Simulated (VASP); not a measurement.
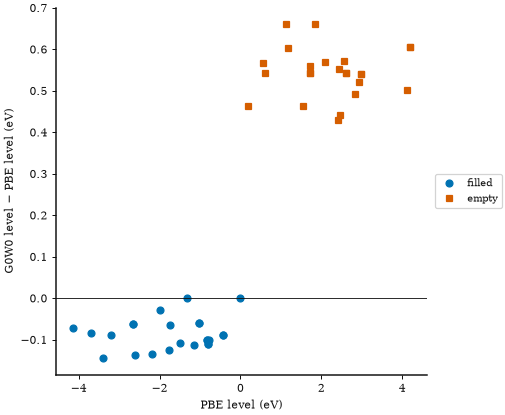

Change of each level from PBE to G0W0 against its PBE energy, both sets counted from their own valence top.

System: Mg₃Sb₂, space group P-3m1 (No. 164), 5 atoms in the cell; a = 4.555 Å, c = 7.186 Å (hexagonal axes). Starting point: PBE, VASP PAW PBE potentials, release 64 (Mg_GW, Sb_d_GW), no spin polarisation, no spin-orbit coupling, 3×3×2 k mesh, 500 eV cutoff, Gaussian smearing of 0.01 eV (VASP). Many-body step: G0W0 with GW iterations 1, cutoff of the response function 150 eV, frequency points 48 and empty bands 494.

Question: By how much does the gap open?

Answer: Over the k points that were corrected, the smallest gap goes from 0.18 eV in PBE (Γ to K) to 0.64 eV in G0W0 (Γ to K), a change of +0.46 eV.

Question: Is the correction a rigid shift of the empty levels?

Answer: Counted from the valence top, the lowest empty level moves by +0.65 eV at Γ, +0.56 eV at A and +0.46 eV at K; over the 6 points that were corrected the shifts run from +0.46 to +0.65 eV: a spread of 0.19 eV on a mean of 0.55 eV, so one scissor shift describes this level only roughly. The top filled level also moves against the valence top, by −0.12 eV at K.

Question: Is the valence band stretched or squeezed?

Answer: Down to 4.1 eV under the top, the filled levels keep their depth under the top to within 0.14 eV.

| k point | PBE direct gap (eV) | G0W0 direct gap (eV) |
| --- | --- | --- |
| Γ | 1.12 | 1.77 |
| A | 2.51 | 3.18 |
| K | 2.78 | 3.36 |

The k mesh is coarse (spacing up to 0.53 Å⁻¹), so the values aren't converged. Bands, screening cutoff and mesh are small and nothing is extrapolated, so the quasiparticle values aren't converged. An odd mesh through Γ misses points on the zone boundary, where band edges often lie. Spin-orbit coupling is left out, which matters for Sb. The cell was derived from a database entry in an earlier step, so it needn't be the measured one.

The VASP run behind this (5 atoms in its input) took 4.4 min of wall time on 4 MPI ranks of Intel Xeon 6975P-C (Granite Rapids). Launch command: `mpirun -np 4 vasp_std > vasp.out`. The host was shared, so the time is rough.
